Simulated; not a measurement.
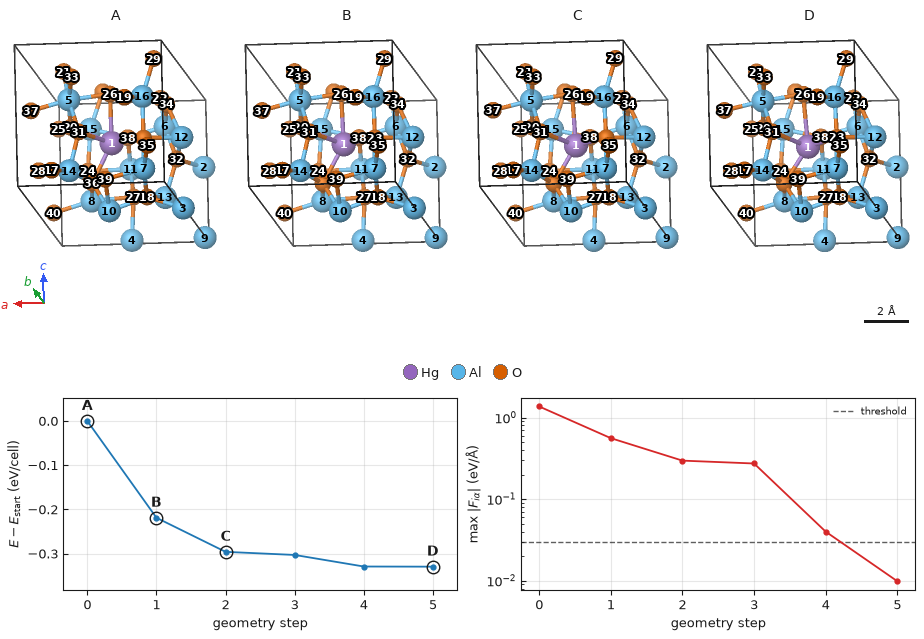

Frames of a relaxation of a defect cell of composition Al15HgO24 (cell charge −1), marked on the history of the run. The picture is a ball-and-stick view of the cell of the calculation (origin shifted), seen from a free direction.

Method: DFT PBEsol, scalar-relativistic, plane waves, PAW. Set-up: plane-wave cutoff 420 eV; k-point mesh 2 × 2 × 2; occupations gaussian; smearing width 0.02 eV; mesh shifted by (0.5, 0.5, 0.5); no spin polarisation; atoms relaxed in a fixed cell; force threshold 0.03 eV/Å; at most 40 steps.

Q: Describe the path.

A: The atom that moves furthest is the Hg atom (0.23 Å along [−1 −1 −1]). By element the largest moves are Hg 0.23 Å, Al 0.08 Å, O 0.06 Å. The lattice vectors keep their values. Near-neighbour distances that change, for instance: Hg–O 2.292 → 2.459 Å, Al–O 1.965 → 2.015 Å, Al–O 1.956 → 1.915 Å, Al–O 1.939 → 1.904 Å. Bond angles that change, for instance: O–Hg–O 150.5° → 140.1°, Hg–O–Al 119.5° → 113.7°, O–Hg–O 110.8° → 116.4°. Over 5 geometry steps the energy falls by 0.329 eV per cell of the calculation. The largest force component goes from 1.4 to 0.0098 eV/Å. From step 0 to 1: the Hg atom moves most (0.07 Å), energy −0.219 eV per cell of the calculation. From step 1 to 2: the Hg atom moves most (0.08 Å), energy −77.0 meV per cell of the calculation. From step 2 to 5: the Hg atom moves most (0.08 Å), energy −33.5 meV per cell of the calculation.

| step | E − E(0), meV/atom | largest force component, eV/Å |
| --- | --- | --- |
| 0 | 0.00 | 1.3677 |
| 1 | -5.47 | 0.5591 |
| 2 | -7.39 | 0.2964 |
| 3 | -7.57 | 0.2733 |
| 4 | -8.22 | 0.0399 |
| 5 | -8.23 | 0.0098 |

Limits of the set-up: the periodic images lie only 7.0 Å apart, so the values are limited by the cell's size; the cell is charged, on a uniform background, and energies carry no finite-size correction.

Time and hardware: the PBEsol relaxation behind this (40 atoms in its input) needed 14 s of wall time on 8 threads of Arm Neoverse V2, with a peak memory of 0.69 GiB. Command: `dft run input.yaml --threads 8 --pin off --max-ram 16384MiB --backend cpu --events-out ev --progress --plain --runs-dir out`. The host was shared, and the program was a development build.
